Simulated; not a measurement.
CdWO$_{4}$

The calculation's input:

```
crystal:
  lattice:
    - [5.0127526294, 0.0, 0.0129672535]
    - [0.0, 5.8965668043, 0.0]
    - [-0.1171729568, 0.0, 5.0558112582]
  atoms:
    - { symbol: Cd, position: [0.5, 0.6903771703, 0.25] }
    - { symbol: Cd, position: [0.5, 0.3096228297, 0.75] }
    - { symbol: W, position: [0.0, 0.1764109554, 0.25] }
    - { symbol: W, position: [0.0, 0.8235890446, 0.75] }
    - { symbol: O, position: [0.2014303764, 0.0962053407, 0.9467837632] }
    - { symbol: O, position: [0.7985696236, 0.0962053407, 0.5532162368] }
    - { symbol: O, position: [0.7985696236, 0.9037946593, 0.0532162368] }
    - { symbol: O, position: [0.2014303764, 0.9037946593, 0.4467837632] }
    - { symbol: O, position: [0.2437203551, 0.3688958128, 0.3847514205] }
    - { symbol: O, position: [0.7562796449, 0.3688958128, 0.1152485795] }
    - { symbol: O, position: [0.7562796449, 0.6311041872, 0.6152485795] }
    - { symbol: O, position: [0.2437203551, 0.6311041872, 0.8847514205] }
basis:
  ecutwfc: 420
kpoints:
  mp_grid: { grid: [6, 4, 6] }
  band_path:
    path:
      - [0.0, 0.0, 0.0]
      - [0.0, 0.5, 0.0]
      - [0.0, 0.5, 0.5]
      - [0.0, 0.0, 0.5]
      - [0.0, 0.0, 0.0]
      - [-0.5, 0.0, 0.5]
      - [-0.5, 0.5, 0.5]
      - [0.0, 0.5, 0.0]
      - [-0.5, 0.5, 0.0]
      - [-0.5, 0.0, 0.0]
      - [0.0, 0.0, 0.0]
    npoints: 10
hamiltonian:
  xc: pbesol
scf:
  occupations: { method: gaussian, width: 0.02 }
  n_extra_bands: 30
output:
  forces: true
  stress: true
  eigenvalues: true
  populations: true
  dos: { projected: true, de: 0.02, nscf_kmesh: { grid: [9, 6, 9] } }
  bader: false
  write_density: true
  write_potential: true
  elf: true
  volumetric_format: npy
```

Command:

```sh
dft run input.yaml --threads 8 --pin off --max-ram 22528MiB --backend cpu --events-out ev --progress --plain --runs-dir out
```

Below, planes, directions and counts refer to the conventional cell (a = 5.01 Å, b = 5.90 Å, c = 5.06 Å, α = 90.00°, β = 91.18°, γ = 90.00°).

Space group P2/c.

Level of theory: DFT PBEsol, scalar-relativistic, plane waves, PAW.

The density is the valence pseudo-density of a PAW calculation; it isn't the true density close to the nuclei.

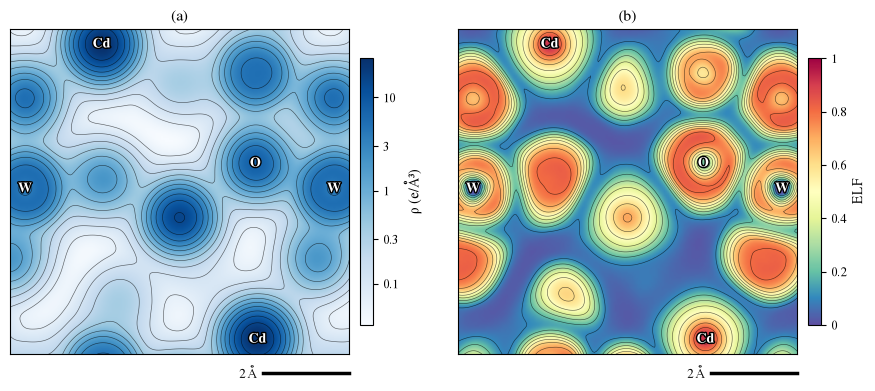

Figure 1. (a) valence pseudo-density; (b) ELF on the (111) plane of the conventional cell.

**Read the bonding off the picture.**

The plane passes through Cd, W and O nuclei.
Atoms just off the plane (Cd, 0.4 Å away, W, 0.4 Å away and O, 0.3 Å away) can leave unmarked features too.
W–O (1.91 Å): the density is about 1.2 e/Å³ at the midpoint; the ELF peaks at about 0.80 in the valence shell of O, 0.6 Å from its nucleus, and drops to about 0.30 between the two atoms.
Between the atoms the lowest density in this plane is 0.04 e/Å³.
The features right at Cd and W lie inside the PAW spheres, where the map follows smoothed inner orbitals and isn't to be read closely.

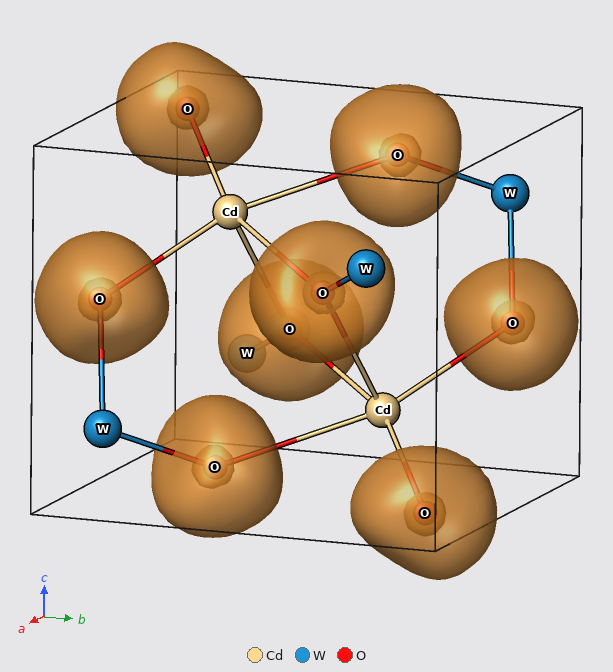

Figure 2. Isosurface of the electron localisation function at 0.6 (orange), seen slightly off an axis. Only the valence region is drawn (cores and ρ < 0.01 e/Å³ removed). Sticks mark near contacts.

**Describe the localisation domains.**

The surface consists of eight regions wrapped around O (the valence shell of each), counted in one cell of 12 atoms. Regions shared between cells count once.


W–O (1.79 Å): the ELF peaks at about 0.80 in the valence shell of O, 0.5 Å from its nucleus, and drops to about 0.30 between the two atoms. Cd–O (2.21 Å): the ELF peaks at about 0.85 in the valence shell of O, 0.6 Å from its nucleus, and drops to about 0.10 between the two atoms (no localised pair shows between them).

**Metal or insulator at this level of theory?**

It is gapped, with a Kohn–Sham gap of 3.0 eV on the k-point mesh, an upper bound to the gap of this method.

Time and hardware: the PBEsol single point behind this (12 atoms in its input) took 48 s on 8 threads of Intel Xeon at 2.5 GHz (Skylake/Cascade Lake), with a peak memory of 1.7 GiB. The host was shared, and the program was a development build.
